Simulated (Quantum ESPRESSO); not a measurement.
# A series of single points on TaSe$_{2}$

System: TaSe$_{2}$ (R3m, 3 atoms in the cell).
Method: Kohn-Sham DFT of a periodic cell, PBE, SSSP 1.3 efficiency PBE, no spin polarisation (Quantum ESPRESSO 7.5).

The 7 runs differ only in the geometry, by an even scaling of the cell at fixed fractional positions. The structure derives from a Materials Project entry.

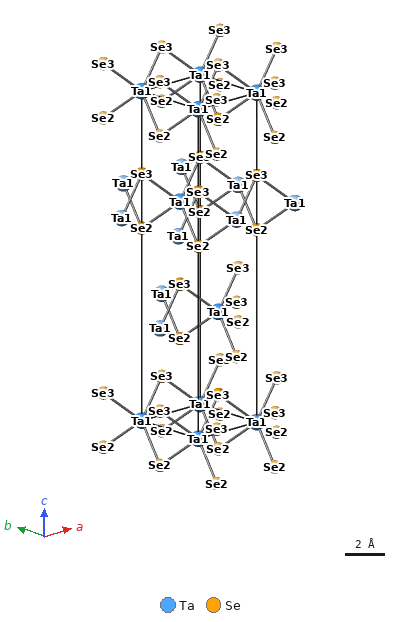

Figure 1. The structure of run 4 (ball-and-stick view of the cell 3 times as large as that of the calculation, set on its symmetry axes, seen at an oblique angle; neighbours outside the cell are drawn fainter; atoms are numbered from 1 in the order of the input).

## Input file of run 4
```
&CONTROL
  calculation = 'scf'
  prefix = 'pwscf'
  outdir = './tmp'
  pseudo_dir = './pseudo'
  tprnfor = .true.
  tstress = .true.
  disk_io = 'low'
/
&SYSTEM
  ibrav = 0
  nat = 3
  ntyp = 2
  ecutwfc = 55
  ecutrho = 440
  nbnd = 19
  occupations = 'smearing'
  smearing = 'fd'
  degauss = 0.00367493
/
&ELECTRONS
  conv_thr = 6d-10
  electron_maxstep = 120
  mixing_beta = 0.5
/
ATOMIC_SPECIES
Ta   180.9479 Ta_pbe_v1.uspp.F.UPF
Se    78.9710 Se_pbe_v1.uspp.F.UPF
CELL_PARAMETERS angstrom
   1.7359040624    1.0022246777    6.7392678700
  -1.7359040624    1.0022246777    6.7392678700
   0.0000000000   -2.0044493554    6.7392678700
ATOMIC_POSITIONS crystal
Ta     0.9999379300    0.9999379300    0.9999379300
Se     0.5841710600    0.5841710600    0.5841710600
Se     0.7488910100    0.7488910100    0.7488910100
K_POINTS automatic
9 9 9 0 0 0
```

## File pp_density.in of run 4
```
&INPUTPP
  prefix = 'pwscf'
  outdir = './tmp'
  filplot = 'density.dat'
  plot_num = 0
/
&PLOT
  nfile = 1
  filepp(1) = 'density.dat'
  iflag = 3
  output_format = 6
  fileout = 'density.cube'
/
```

## File pp_potential.in of run 4
```
&INPUTPP
  prefix = 'pwscf'
  outdir = './tmp'
  filplot = 'potential.dat'
  plot_num = 11
/
&PLOT
  nfile = 1
  filepp(1) = 'potential.dat'
  iflag = 3
  output_format = 6
  fileout = 'potential.cube'
/
```

Command:
```bash
OMP_NUM_THREADS=1 mpirun -n 2 pw.x -nk 2 -in pw.in > pw.out
OMP_NUM_THREADS=1 mpirun -n 1 pp.x -in pp_density.in > pp_density.out
OMP_NUM_THREADS=1 mpirun -n 1 pp.x -in pp_potential.in > pp_potential.out
```

Run 5 has the same physical settings and fractional positions; its lattice vectors (Å) are:
```
   1.747400    1.008862    6.783900
  -1.747400    1.008862    6.783900
   0.000000   -2.017724    6.783900
```

## Results, with one run withheld

| run | volume per atom (Å³) | free energy per atom, from the lowest run given (meV) | pressure (GPa) |
| --- | --- | --- | --- |
| 1 | 22.043 | 37.92 | 8.20 |
| 2 | 22.512 | 17.93 | 5.46 |
| 3 | 22.981 | 5.54 | 3.00 |
| 4 | 23.449 | 0.00 | 0.78 |
| 5 | 23.918 | ? | ? |
| 6 | 24.387 | 6.79 | −3.01 |
| 7 | 24.856 | 17.95 | −4.63 |

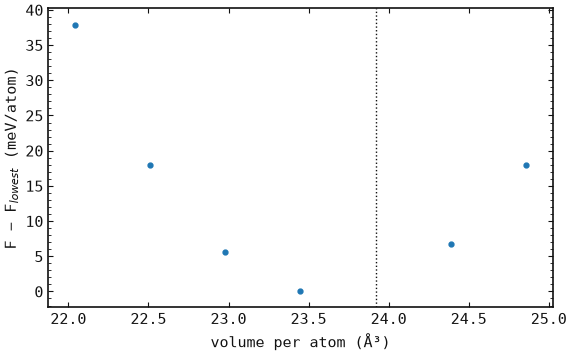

Figure 2. Free energy per atom of the runs given; the dotted line marks run 5.

What should run 5 give?

A cubic polynomial in V^(−2/3) (the Birch–Murnaghan form), fitted to the 6 runs given, misses them by at most 0.01 meV per atom. With x = V^(−2/3) − 0.12245 Å⁻², it reads F = 0.73974 + 2340.5 x + 1.1492e+06 x² + 1.2926e+06 x³ (meV per atom). At run 5 it gives 0.62 meV per atom, and the run itself gives 0.62. The slope of the fit gives a pressure −dF/dV of −1.19 GPa there, and the run prints −1.21 GPa. The fit has its minimum at 23.633 Å³ per atom, where V d²F/dV² gives 102 GPa. Cell shape and fractional positions are held, so this is the stiffness under even scaling; the relaxed bulk modulus wasn't computed and can be far lower in a crystal of layers, chains or molecules like this one.

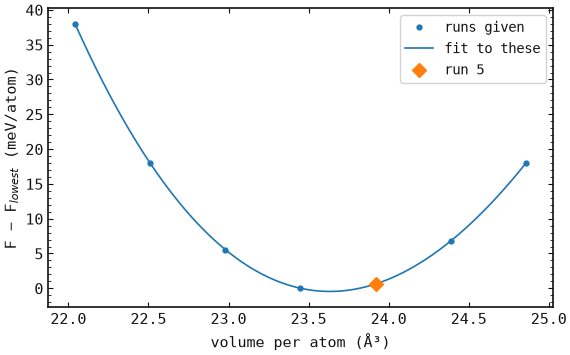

Figure 3. The fit and the withheld run.

## Some lines of the output (run 5)
```
[...]
     total energy              =    -229.24844719 Ry
     total energy              =    -229.25072178 Ry
     total energy              =    -229.26399270 Ry
     total energy              =    -229.26778486 Ry
     total energy              =    -229.26787449 Ry
     total energy              =    -229.26790520 Ry
     total energy              =    -229.26790599 Ry
     total energy              =    -229.26790627 Ry
     total energy              =    -229.26790634 Ry
     the Fermi energy is     8.2214 ev
!    total energy              =    -229.26790634 Ry
     The total energy is F=E-TS. E is the sum of the following terms:
     Computing stress (Cartesian axis) and pressure
          total   stress  (Ry/bohr**3)                   (kbar)     P=      -12.13
```

Notes on the run: negative rho. Spin–orbit coupling is left out, which matters for Ta.

Cost: 7 timed runs behind this (PBE single point; inputs of 3 atoms) needed 2.3 to 2.5 min of wall time each (median 2.4 min), on 2 MPI ranks of Arm Neoverse V1. The hosts were shared with other jobs, which can slow a run.
